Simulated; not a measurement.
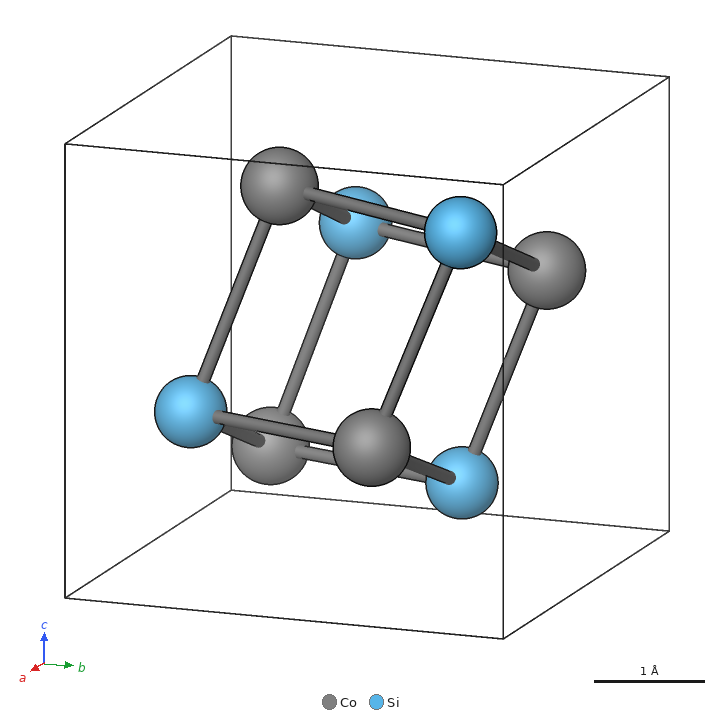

Crystal structure, ball-and-stick style, seen slightly off an axis. The lines enclose the conventional unit cell; boundary atoms appear with their images.

Size of the cell: a = 4.298 Å, b = 4.298 Å, c = 4.298 Å, α = 90.00°, β = 90.00°, γ = 90.00°.

Connected in the drawing: Co–Si up to 2.83 Å (cut-off distances).

Question: What is the chemical formula?

Answer: CoSi. The cell holds 4 Co, 4 Si, counting shared atoms by their share.

Question: What space-group symmetry does the structure have?

Answer: P2_13 (No. 198), with Co on 4a and Si on 4a.

Question: In how many dimensions do the bonds extend?

Answer: The bonds build a three-dimensional framework.

Starting structure: a structure as deposited in the Crystallography Open Database. The cell was then strained or its atoms displaced on purpose. A calculation with the program used it as input.

At this level of theory the run's own cell isn't at rest (compressed, at 25 GPa), so its distances can differ from those at equilibrium, the more so the softer the solid.

Run time: the PBE single point behind this (8 atoms in its input) needed 11 s on 2 threads of Intel Xeon at 2.7 GHz, with a peak memory of 0.5 GiB. The command was `dft run input.yaml --threads 2 --pin off --max-ram 5120MiB --backend cpu --events-out ev --progress --plain --runs-dir out`. The host was shared, and the program was a development build.
